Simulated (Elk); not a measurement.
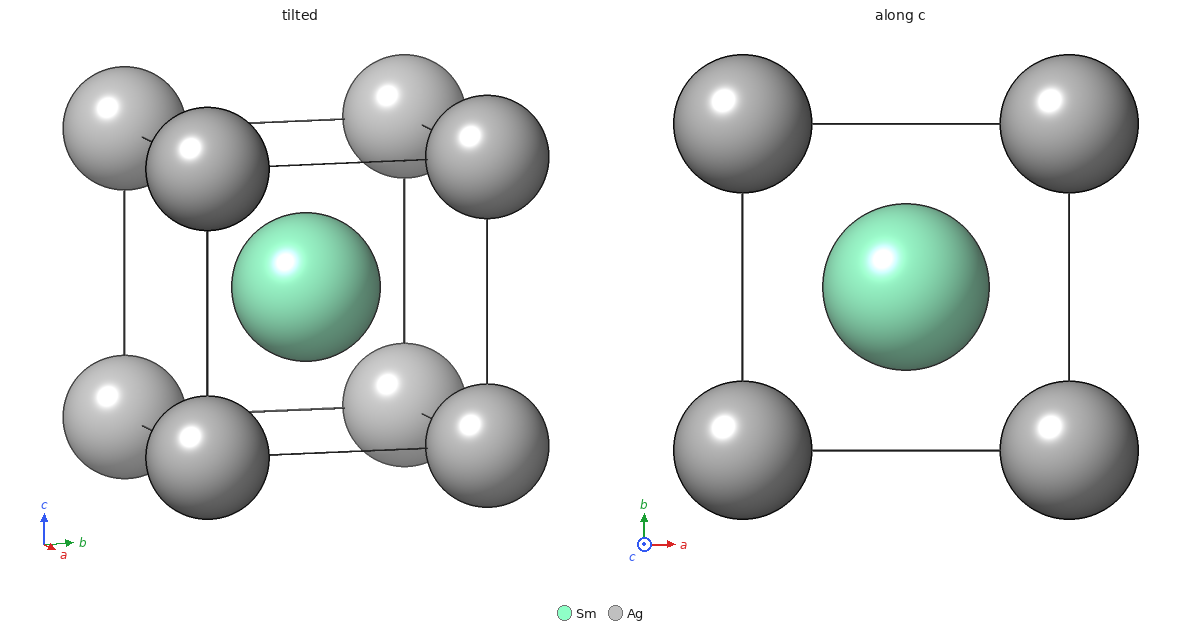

Spheres-only drawing of the structure, looking slightly off an axis and along the c axis. The conventional unit cell is drawn as a box.

### Work out the formula from the picture.

SmAg. The cell holds 1 Sm, 1 Ag, counting shared atoms by their share.

### Which of the Bravais lattices applies?

Primitive cubic.

### State the space group and its number.

Pm-3m (No. 221), with Sm on 1b and Ag on 1a.

### Give the prototype.

Caesium chloride (CsCl, B2) type.

Starting structure: a structure as deposited in the Crystallography Open Database. Earlier steps of the study may have refined or changed the cell and positions. A calculation with Elk used it as input.

The Elk run behind this (2 atoms in its input) took 14 min of wall time on 2 threads of Arm Neoverse V1. Command: `OMP_NUM_THREADS=2 elk`. The host was shared with other jobs, which can slow a run.
